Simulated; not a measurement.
Single-point calculation, with input and output: Ta16SeO39 (charge −1) (part 3 of 3)

The same run, continued: Ta16SeO39 (defect cell, 56 atoms in the cell, total charge −1); DFT PBE, scalar-relativistic, plane waves, PAW, spin-polarised; cutoff 420 eV, 2×2×1 k-mesh, Gaussian smearing of 0.05 eV, collinear spins. The structure derives from an entry of the Crystallography Open Database.

Output, continued
```
  k-point 2 ↑: bands = ["-59.1523", "-59.1521", "-59.1209", "-59.0694", "-59.0585", "-59.0509", "-59.0298", "-59.0125", "-59.0097", "-58.9799", ... 76 levels left out ..., "-8.4694", "-8.3651", "-8.2913", "-8.2836", "-8.2168", "-8.1383", "-8.0950", "-8.0598", "-8.0332", "-8.0236", "-7.9947", "-7.9758", "-7.9603", "-7.8239", "-7.5684", "-7.3767", "-7.2478", "-7.2338", "-7.1697", "-7.1346", "-7.1008", "-7.0696", "-2.3180", "1.9289", "2.0118", "2.2474", "2.3656", "2.5545", "2.5671",
      "2.7795", "2.8468", "2.9466", "3.0289", "3.0958", "3.1618", "3.1942", "3.3664", "3.4264", "3.4795", "3.5307", "3.5324", "3.6311", "3.6482", "3.6858", "3.7081", "3.7222", "3.7715", "3.8263", "3.8764", "3.9050", "3.9489", "3.9748", "3.9948", "4.0892", "4.1025", "4.1549", "4.2587", "4.2721", "4.3347", "4.4197", "4.4577", "4.5155", "4.6015", "4.7499", "4.7751", "4.7789", "4.8764", "4.9309", "4.9700",
      "4.9940", "5.1019", "5.1643", "5.2174", "5.2668", "5.2848", "5.3121", "5.3231", "5.3931", "5.4365", "5.5012", "5.5983", "5.6296", "5.6859", "5.7086", "5.8011", "5.8214", "5.8486", "5.8775", "5.9759", "6.1002", "6.1646", "6.1990", "6.2459", "6.2765", "6.3257", "6.3475", "6.4211", "6.4482", "6.4832", "6.5105", "6.5728", "6.6184", "6.6555", "6.6821", "6.7482", "6.7783", "6.8514", "6.8557", "6.9072",
      "6.9970", "7.0349", "7.1139", "7.1268", "7.1507", "7.1958", "7.2375", "7.2800", "7.3293", "7.3512", "7.3777", "7.4598", "7.4806", "7.5125", "7.5471", "7.5660", "7.5952", "7.6231", "7.6615", "7.7004", "7.7100", "7.7411", "7.7648", "7.7749", "7.8994", "7.9260", "8.0449", "8.1645", "8.2537", "8.2722", "8.3514", "8.4218", "8.6683", "9.6263", "11.4873", "11.7114", "11.7750", "11.8678", "11.9226", "11.9667",
      "12.0726", "12.1245", "12.1723", "12.2052", "12.2963", "12.3607", "12.3866", "12.4495", "12.5487", "12.5985", "12.7279", "12.8188", "12.9288", "13.0170", "13.0992", "13.1084", "13.1499", "13.2629", "13.3257", "13.4738", "13.5293", "13.6425", "13.6584", "13.6961", "13.7658", "13.7838", "13.8477", "13.9184", "13.9744", "13.9963", "14.0839", "14.1334", "14.1581", "14.2262", "14.3106", "14.4339", "14.5180", "14.5718", "14.6157", "14.6819",
      "14.8303", "14.8763", "14.9428", "15.0898", "15.1151", "15.2181", "15.3528", "15.5956", "15.6544", "15.9746", "16.0359"]
  k-point 3 ↓: bands = ["-59.1435", "-59.1410", "-59.1084", "-59.0510", "-59.0454", "-59.0254", "-59.0250", "-59.0027", "-58.9868", "-58.9595", ... 76 levels left out ..., "-8.4965", "-8.3714", "-8.3378", "-8.2826", "-8.2315", "-8.1836", "-8.1347", "-8.0909", "-8.0775", "-7.8639", "-7.8242", "-7.8008", "-7.6991", "-7.6661", "-7.6562", "-7.6221", "-7.5914", "-7.5703", "-7.1473", "-7.0296", "-6.9445", "-6.9315", "-2.3131", "1.7966", "2.1409", "2.1936", "2.4279", "2.5965", "2.6781",
      "2.7788", "2.8091", "2.9067", "2.9741", "3.0571", "3.0898", "3.2244", "3.2379", "3.2540", "3.3614", "3.3792", "3.4667", "3.4753", "3.5367", "3.5727", "3.6371", "3.6602", "3.7803", "3.8507", "3.9392", "3.9972", "4.0669", "4.1615", "4.2258", "4.2700", "4.3315", "4.3643", "4.4343", "4.4505", "4.4706", "4.5058", "4.6109", "4.6289", "4.7393", "4.7548", "4.8687", "4.9188", "4.9480", "4.9790", "4.9966",
      "5.0363", "5.0781", "5.1256", "5.1651", "5.2527", "5.2567", "5.3064", "5.3767", "5.3971", "5.4193", "5.5435", "5.5808", "5.6235", "5.6388", "5.6712", "5.7186", "5.8036", "5.8580", "5.9085", "5.9375", "5.9771", "5.9931", "6.0846", "6.1176", "6.1686", "6.2354", "6.2908", "6.3302", "6.4344", "6.4392", "6.4896", "6.5633", "6.5895", "6.5996", "6.6597", "6.6887", "6.7103", "6.7683", "6.8234", "6.8847",
      "6.9063", "7.0055", "7.0658", "7.1385", "7.1704", "7.2221", "7.2358", "7.2616", "7.3287", "7.3822", "7.4147", "7.4419", "7.4975", "7.5118", "7.5368", "7.5739", "7.5951", "7.6532", "7.6799", "7.6850", "7.7314", "7.8292", "7.8452", "7.8694", "7.9456", "7.9700", "8.0242", "8.0718", "8.1993", "8.3804", "8.4494", "8.5330", "8.6845", "9.5877", "11.5575", "11.5843", "11.6774", "11.7947", "11.9129", "11.9732",
      "12.1250", "12.2242", "12.2455", "12.3310", "12.4500", "12.4942", "12.5847", "12.6539", "12.6764", "12.8285", "12.9146", "12.9617", "12.9660", "13.0845", "13.0906", "13.1243", "13.1960", "13.2726", "13.3217", "13.3921", "13.4325", "13.5161", "13.5383", "13.6049", "13.6851", "13.7197", "13.7764", "13.9258", "13.9875", "14.0431", "14.0952", "14.1406", "14.1973", "14.2127", "14.2528", "14.3336", "14.3668", "14.5056", "14.6409", "14.8887",
      "14.9350", "15.0171", "15.0923", "15.1486", "15.1772", "15.3711", "15.5083", "15.6922", "15.7551", "15.8588", "15.9721"]
--- Löwdin populations: 56 sites ---
  site symbol       q [e]    m [muB]
     0     Ta     11.4263     0.0181
     1     Ta     11.2979     0.0211
     2     Ta     11.2884     0.0178
     3     Ta     11.3234     0.0785
     4     Ta     11.3048     0.0536
     5     Ta     11.2837     0.0273
     6     Ta     11.2945     0.0106
     7     Ta     11.4060     0.0307
     8     Ta     11.4564     0.0365
     9     Ta     11.2950     0.0099
    10     Ta     11.3045     0.0352
    11     Ta     11.2977     0.0570
    12     Ta     11.3052     0.0130
    13     Ta     11.3132     0.0585
    14     Ta     11.3093     0.0239
    15     Ta     11.2933     0.0243
    16     Se     16.2482    -0.0012
    17      O      6.6065    -0.0000
    18      O      6.6213    -0.0012
    19      O      6.6650    -0.0016
    20      O      6.6578    -0.0005
    21      O      6.6481     0.0028
    22      O      6.6698    -0.0006
    23      O      6.6138    -0.0002
    24      O      6.6353    -0.0002
    25      O      6.6329     0.0003
    26      O      6.7040     0.0008
    27      O      6.6736     0.0005
    28      O      6.6047    -0.0049
    29      O      6.6108    -0.0007
    30      O      6.6823     0.0014
    31      O      6.6696    -0.0002
    32      O      6.6742    -0.0009
    33      O      6.6534    -0.0024
    34      O      6.6776    -0.0006
    35      O      6.6760    -0.0027
    36      O      6.6494    -0.0001
    37      O      6.6475    -0.0010
    38      O      6.6699     0.0002
    39      O      6.6283    -0.0012
    40      O      6.6523    -0.0003
    41      O      6.6593    -0.0002
    42      O      6.6939     0.0006
    43      O      6.6548    -0.0012
    44      O      6.7015    -0.0007
    45      O      6.6537     0.0005
    46      O      6.6252     0.0010
    47      O      6.6428    -0.0004
    48      O      6.6390    -0.0013
    49      O      6.6415    -0.0017
    50      O      6.6489    -0.0007
    51      O      6.6820    -0.0019
    52      O      6.6682    -0.0007
    53      O      6.6839     0.0005
    54      O      6.6140    -0.0005
    55      O      6.6696    -0.0005
  spilling = 0.004466 (of n_electrons = 459.000000)
--- Bader charges: 56 sites ---
  site symbol  charge [e]  shift [e]    m [muB]
     0     Ta      2.7711     0.0040     0.0143
     1     Ta      2.8582     0.0071     0.0172
     2     Ta      2.8975     0.0068     0.0145
     3     Ta      2.8209     0.0066     0.0604
     4     Ta      2.8910     0.0067     0.0444
     5     Ta      2.8729     0.0066     0.0221
     6     Ta      2.9077     0.0051     0.0084
     7     Ta      2.7947     0.0038     0.0246
     8     Ta      2.7052     0.0058     0.0294
     9     Ta      2.8976     0.0078     0.0072
    10     Ta      2.9190     0.0076     0.0263
    11     Ta      2.9096     0.0073     0.0457
    12     Ta      2.8956     0.0076     0.0099
    13     Ta      2.8730     0.0070     0.0468
    14     Ta      2.8737     0.0070     0.0193
    15     Ta      2.9218     0.0071     0.0194
    16     Se     -0.7401     0.0024     0.0038
    17      O     -1.1363     0.0039     0.0007
    18      O     -1.1703     0.0039     0.0015
    19      O     -1.2256     0.0020     0.0018
    20      O     -1.2175     0.0024     0.0034
    21      O     -1.2049     0.0025     0.0034
    22      O     -1.2055     0.0016     0.0005
    23      O     -1.1567     0.0038     0.0017
    24      O     -1.1904     0.0023     0.0014
    25      O     -1.1825     0.0023     0.0021
    26      O     -1.2588     0.0016     0.0042
    27      O     -1.2369     0.0018     0.0103
    28      O     -1.1567     0.0036     0.0084
    29      O     -1.1484     0.0039     0.0015
    30      O     -1.2276     0.0018     0.0034
    31      O     -1.2347     0.0019     0.0060
    32      O     -1.1650     0.0027     0.0006
    33      O     -1.1132     0.0030     0.0028
    34      O     -1.1643     0.0027     0.0010
    35      O     -1.1567     0.0026     0.0026
    36      O     -1.1404     0.0031     0.0013
    37      O     -1.1490     0.0029     0.0018
    38      O     -1.1509     0.0026     0.0012
    39      O     -1.1185     0.0030     0.0007
    40      O     -1.2363     0.0028     0.0038
    41      O     -1.2123     0.0025     0.0010
    42      O     -1.2575     0.0017     0.0090
    43      O     -1.2252     0.0027     0.0024
    44      O     -1.2609     0.0017     0.0036
    45      O     -1.2161     0.0027     0.0017
    46      O     -1.1910     0.0027     0.0021
    47      O     -1.2067     0.0027     0.0024
    48      O     -1.1427     0.0036     0.0003
    49      O     -1.1298     0.0033    -0.0001
    50      O     -1.1454     0.0035     0.0006
    51      O     -1.1626     0.0029     0.0007
    52      O     -1.1561     0.0032     0.0003
    53      O     -1.1719     0.0027     0.0050
    54      O     -1.0834     0.0030     0.0005
    55      O     -1.1606     0.0031     0.0009
  estimated error of the sums over rays = 5.3e-4 e
```

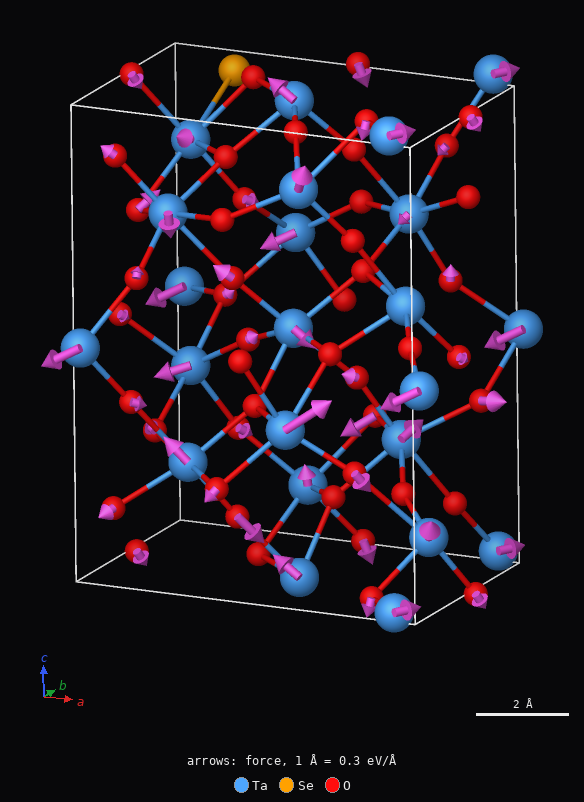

**Figure 1.** Forces on the atoms as pink arrows (ball-and-stick view of the cell of the calculation, seen slightly off an axis); the smallest are left out. The largest act on Ta4 (0.41 eV/Å); Ta14 (0.32 eV/Å); O50 (0.28 eV/Å); O28 (0.27 eV/Å), among others. Atoms are counted from 1 in the order of the input and aren't labelled in the picture. 

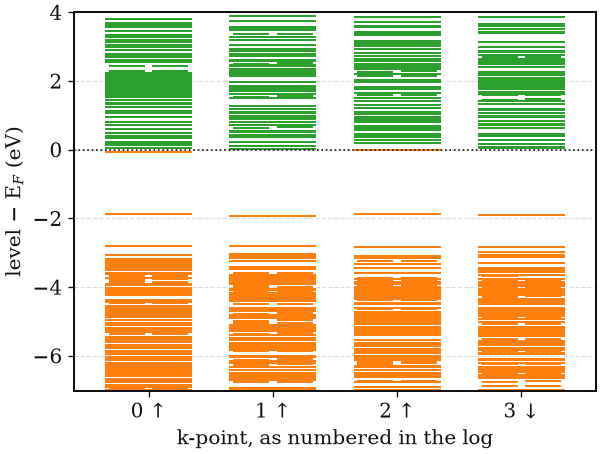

**Figure 2.** Kohn–Sham levels near the Fermi level (dotted) at the few k-points that the log prints; levels within 0.02 eV of each other stand side by side. The system is metallic on the full mesh.

Time and hardware: the run behind this (56 atoms in its input) took 84 s of wall time on 8 threads of Intel Xeon 6975P-C (Granite Rapids), with a peak memory of 5.9 GiB. Command: `dft run input.yaml --threads 8 --pin off --max-ram 16384MiB --backend cpu --events-out ev --progress --plain --runs-dir out`. The host was shared with other jobs. The program was a development build.
